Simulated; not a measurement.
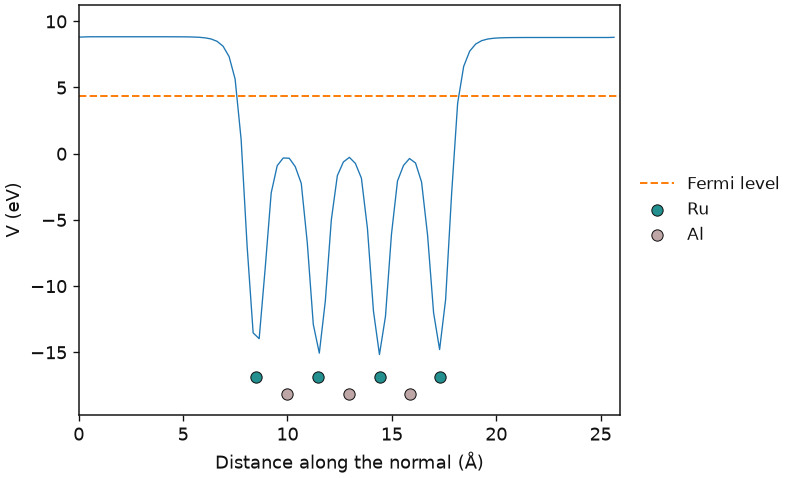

Plane-averaged electrostatic potential energy of an electron across the slab; circles at the bottom mark the heights of the atoms (positions after relaxation).

This input was run:

```
crystal:
  lattice:
    - [2.9764078218, 0.0, 0.0]
    - [0.0, 2.9764078218, 0.0]
    - [0.0, 0.0, 25.9292234653]
  atoms:
    - { symbol: Ru, position: [0.5, 0.5, 0.3278154477] }
    - { symbol: Al, position: [0.0, 0.0, 0.3852102985] }
    - { symbol: Ru, position: [0.5, 0.5, 0.4426051492] }
    - { symbol: Al, position: [0.0, 0.0, 0.5] }
    - { symbol: Ru, position: [0.5, 0.5, 0.5573948508] }
    - { symbol: Al, position: [0.0, 0.0, 0.6147897015] }
    - { symbol: Ru, position: [0.5, 0.5, 0.6721845523] }
basis:
  ecutwfc: 420
kpoints:
  mp_grid: { grid: [10, 10, 1] }
hamiltonian:
  xc: pbesol
scf:
  occupations: { method: gaussian, width: 0.1 }
output:
  forces: true
  eigenvalues: true
  write_density: true
  write_potential: true
  elf: true
  volumetric_format: npy
relax:
  adjacent_minimum: "off"
  f_tol: 0.03
  max_steps: 70
  constraints: [{ sites: [0, 1, 2] }]
efield:
  axis: 3
  dipole_correction: true
  ramp_width: 0.04
```

Run as:
```bash
dft run input.yaml --threads 2 --pin off --max-ram 5120MiB --backend cpu --events-out ev --progress --plain --runs-dir out
```

Read off the work function of each face.

The work function is 4.45 eV on the top face and 4.51 eV on the bottom face. The two vacuum levels nearly agree, so the slab has next to no dipole along its normal.

How thick are slab and vacuum?

The outermost atoms are 8.8 Å apart, which leaves 17.1 Å of vacuum in a cell 25.9 Å high.

A run of the PBEsol relaxation behind this (7 atoms in its input) needed 40 s of wall time on 2 threads of Intel Xeon Platinum 8375C (Ice Lake), with a peak memory of 0.58 GiB. The host was shared with other jobs. The program was a development build.
